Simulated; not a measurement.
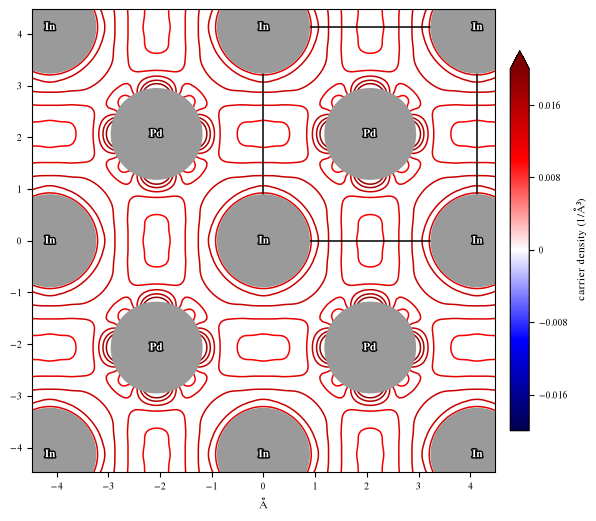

The picture shows: InPd$_{3}$. Where the extra electron sits when 0.5 electron is added to the 4-atom cell of the calculation (uniform compensating background, atoms fixed); the change of density for each carrier, counted positive where the carrier is: a map on the (001) plane of the conventional cell, with grey discs over the atomic cores. Cores are masked to 0.9 Å (In) and 0.9 Å (Pd).

Space group I4/mmm; the calculation finds a residual pressure of about 4 GPa at this fixed cell. The cell comes from a database of computed structures, not from a measurement.

The calculation used an electronic-structure code, DFT PBE, scalar-relativistic, plane waves, PAW.

Core electrons are frozen (PAW), so the fields are smoothed inside the atomic spheres.

Describe the change of density.

Answer. The added electron is spread through the whole cell, and no element is preferred much beyond its share of the volume; the electrons' screening of the uniform background evens it out.
- Over the whole cell, outside the cores, it is densest at the edge of the masked core of Pd.
- The counter-flow of charge adds up to under 0.1 e for each carrier.
- These are shares of the net change, screening included; the states that take the carrier can be more concentrated.
- This is very heavy doping, far beyond the dilute limit.

Timing: of two timed runs behind this (inputs of 4 atoms), the shorter took 48 s of wall time and the longer 51 s, on one thread of Arm Neoverse V2. Launch command: `dft run input.yaml --threads 1 --pin off --max-ram 2560MiB --backend cpu --events-out ev --progress --plain --runs-dir out`. The hosts were shared, so the times are rough. The program was a development build.
